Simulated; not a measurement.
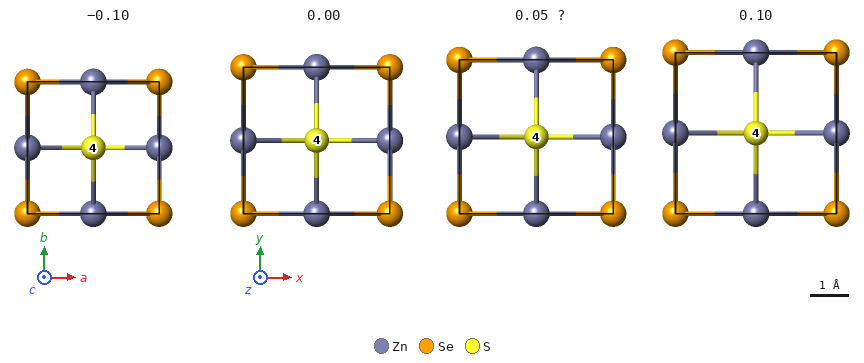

Energy scan for solid Zn$_{2}$SeS (P-4m2), in which the cell is strained equally along x and y, with the atoms kept at their fractional coordinates. x, y and z are the Cartesian axes of the input. The picture is a ball-and-stick view of the cell of the calculation, seen along the c axis.

All numbers below come from an electronic-structure code, DFT LDA, scalar-relativistic, plane waves, PAW. (plane-wave cutoff 420 eV; k-point mesh 8 × 8 × 6; occupations gaussian; smearing width 0.05 eV; no spin polarisation). Energies (free energies at the smearing named) are counted from the cell as listed in its source, which wasn't relaxed.

```json
{"strain": "−0.1000", "energy change (meV/atom)": "143.9"}
{"strain": "−0.0750", "energy change (meV/atom)": "54.4"}
{"strain": "−0.0500", "energy change (meV/atom)": "4.7"}
{"strain": "−0.0250", "energy change (meV/atom)": "−11.7"}
{"strain": "0.0000", "energy change (meV/atom)": "0.0"}
{"strain": "0.0250", "energy change (meV/atom)": "35.0"}
{"strain": "0.0500", "energy change (meV/atom)": "?"}
{"strain": "0.0750", "energy change (meV/atom)": "159.9"}
{"strain": "0.0875", "energy change (meV/atom)": "200.3"}
{"strain": "0.1000", "energy change (meV/atom)": "243.5"}
```

Fill in the missing row.

A straight line between the two neighbours gives 97.5 meV/atom. A cubic through the four nearest rows (0.0000, 0.0250, 0.0750, 0.0875) gives, with Lagrange weights, (−0.1429)(0.0) + (0.6000)(35.0) + (1.0000)(159.9) + (−0.4571)(200.3) = 89.3 meV/atom. The calculation gives 89.5 meV/atom, so the cubic is 0.2 meV/atom too low and the straight line 8.0 meV/atom too high, as the curve bends upwards here.

The whole profile:

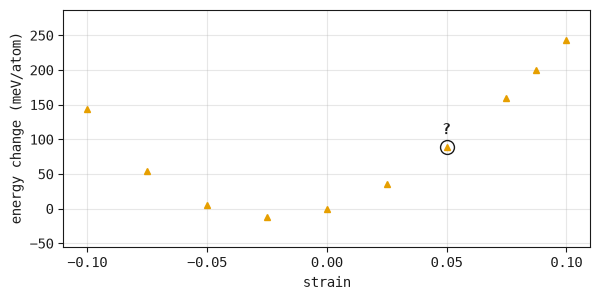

Timing: 10 of the runs behind this (LDA single point; inputs of 4 atoms) needed 5 to 10 s of wall time each (median 7.3 s), on one thread (processor not recorded). The program was a development build.
